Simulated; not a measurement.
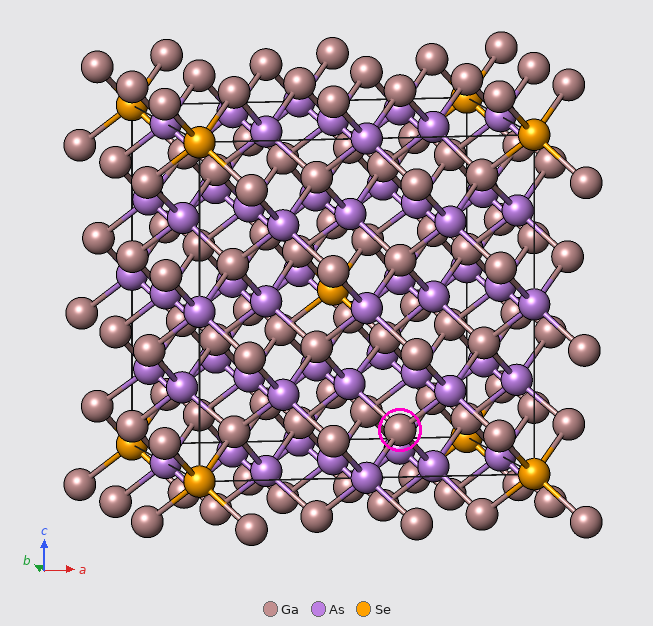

Crystal structure, ball-and-stick style, seen slightly off an axis. The wireframe shows the drawn cell (a repeat of the simulation cell). Atoms of adjacent cells appear where they bond to atoms in the box.

Cell dimensions are a = 11.21 Å, b = 11.21 Å, c = 11.21 Å, α = 90.00°, β = 90.00°, γ = 90.00°.

The bonds drawn are As–Ga up to 3.05 Å, Ga–Se up to 3.15 Å (cut-off distances).

The composition is Ga16As15Se.

> What are the neighbours of Se?

Each Se has four Ga in a tetrahedral arrangement at about 2.5 Å.

> Describe the circled atom and its bonds.

It is a gallium atom, bonded to four As in a tetrahedral arrangement at about 2.4 Å.

> What are the neighbours of As?

Four Ga in a tetrahedral arrangement at about 2.4 Å.

> What kind of network do the bonds form?

The bonds build a three-dimensional framework.

Origin of the cell: a structure listed in the Materials Project, repeated into a supercell with a point defect put in. The atoms were relaxed in a fixed cell with the program, DFT LDA, scalar-relativistic, plane waves, PAW.

Run time: the LDA relaxation behind this (32 atoms in its input) took 30 min (wall time) on 4 threads of Arm Neoverse V2, with a peak memory of 5.9 GiB. Launch command: `dft run input.yaml --threads 4 --pin off --max-ram 8192MiB --backend cpu --events-out ev --progress --plain --runs-dir out`. The host was shared, and the program was a development build.
